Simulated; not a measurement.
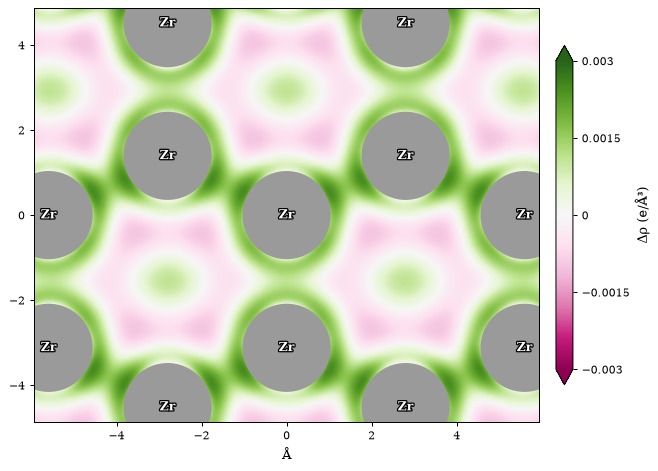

Zr₂Fe: difference of two self-consistent densities at the same geometry, ρ(PBEsol) − ρ(PBE), on the (11̄0) plane of the conventional cell. Grey discs cover the cores, where the PAW densities can't be compared. Cores are masked to 1.0 Å (Zr) and 0.9 Å (Fe).

Space group I4/mcm; not relaxed (largest force 0.4 eV/Å); spin-polarised.

Both runs: unnamed code, scalar-relativistic, plane waves and PAW, same cutoff, k-points and PAW files (made with PBE).

Q: How does the change of level move the electrons?

A: Against PBE, and outside the masked cores, the largest gain lies at the edge of the masked core of Fe, and the largest loss, 0.001 e/Å³, lies 2.0 Å from a zirconium nucleus and 2.6 Å from an iron one.
- Bader charges are Zr +0.78 and Fe −1.55 e with PBE and Zr +0.76 and Fe −1.51 e with PBEsol. Among metals such charges hang on how the charge between the atoms is shared out.
- At this volume the pressure is −3 GPa with PBE and −8 GPa with PBEsol.
- The integrated |spin density| goes from 1.0 to 0.8 μB in the cell of the calculation, and part of the map comes from this change.

Run times: of two timed runs behind this (inputs of 6 atoms), the shorter needed 58 s of wall time and the longer 2.7 min, on 2 threads of Intel Xeon at 2.7 GHz. Launch command: `dft run input.yaml --threads 2 --pin off --max-ram 4096MiB --backend cpu --events-out ev --progress --plain --runs-dir out`. The hosts were shared, so the times are rough. The program was a development build.
